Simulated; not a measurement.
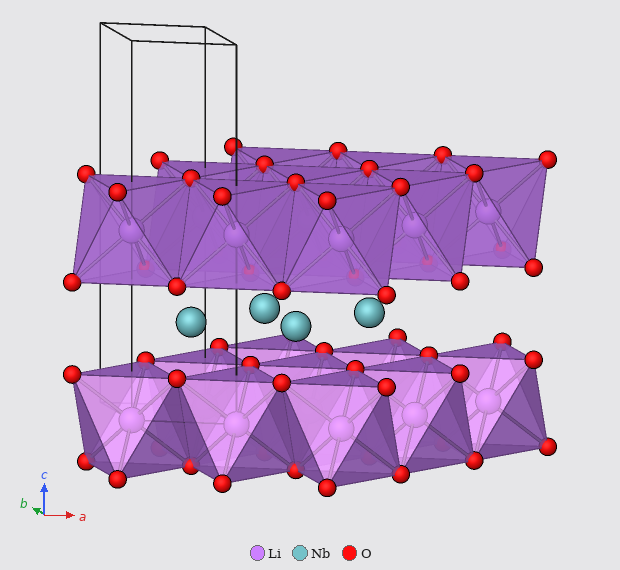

Polyhedra are drawn about Li (bonds: Li–O below 2.4 Å); other atoms are plain spheres.

The compound is LiNbO2 (space group P6_3/mmc, No. 194), taken as the input geometry of an electronic-structure calculation (not necessarily at equilibrium).

Q: What figure surrounds each Li atom, and what does it share with the other drawn polyhedra?

A: Li: LiO6 octahedron, sharing edges with six neighbours.

Q: What is the connectivity of the polyhedra: isolated, groups, chains, layers or framework?

A: They form layers of edge-sharing octahedra parallel to (001). Their corner atoms also have Nb as close neighbours (those links are not drawn).

The calculation behind this (8 atoms in its input) took 5 s (wall time) on 2 threads (processor not recorded). The program was a development build.
